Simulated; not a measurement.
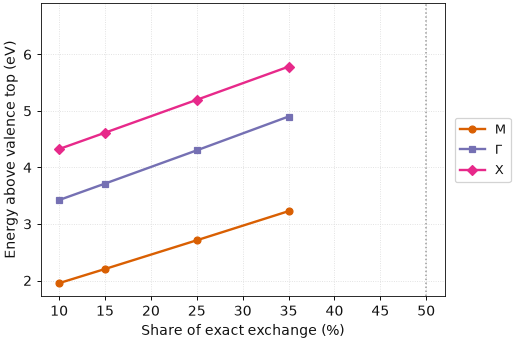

Lowest conduction level at each named k point, counted from the valence-band top at Γ. One run is left out (dotted line).

System: PbO, space group P4/nmm (No. 129), 4 atoms in the cell; a = 3.990 Å, c = 5.010 Å (tetragonal axes). The share of exact exchange is varied in an unscreened hybrid of r2SCAN base. Computed with an electronic-structure code: built-in PAW, no spin polarisation, no spin-orbit coupling, 4×4×3 k mesh, 500 eV cutoff, Fermi-Dirac smearing of 0.05 eV.

```
exact exchange  M (eV)  Γ (eV)  X (eV)
          10 %    1.95    3.42    4.33
          15 %    2.20    3.71    4.61
          25 %    2.71    4.30    5.20
          35 %    3.23    4.90    5.78
```

Estimate the values at 50 %.

Answer. Fits through the other points give 3.99 eV at M, 5.78 eV at Γ and 6.66 eV at X (straight lines). The run itself gives 4.01, 5.81 and 6.67 eV, within 0.03 eV of the estimates.

Spin-orbit coupling is left out, which matters for Pb. The k mesh is thin for exact exchange. The PAW data sets were made with another functional. Shares of exact exchange of 40 % or more usually overstate gaps. A mesh with an odd division misses points of the zone boundary, where a smaller gap can lie.

Timing: 5 timed runs behind this (inputs of 4 atoms) took 48 to 69 s of wall time each (median 57 s), on 2 threads of AMD EPYC 7R43 (Zen 3). Launch command: `dft run input.yaml --threads 2 --pin off --max-ram 5632MiB --backend cpu --events-out ev --progress --plain --runs-dir out`. The hosts were shared with other jobs. The program was a development build.
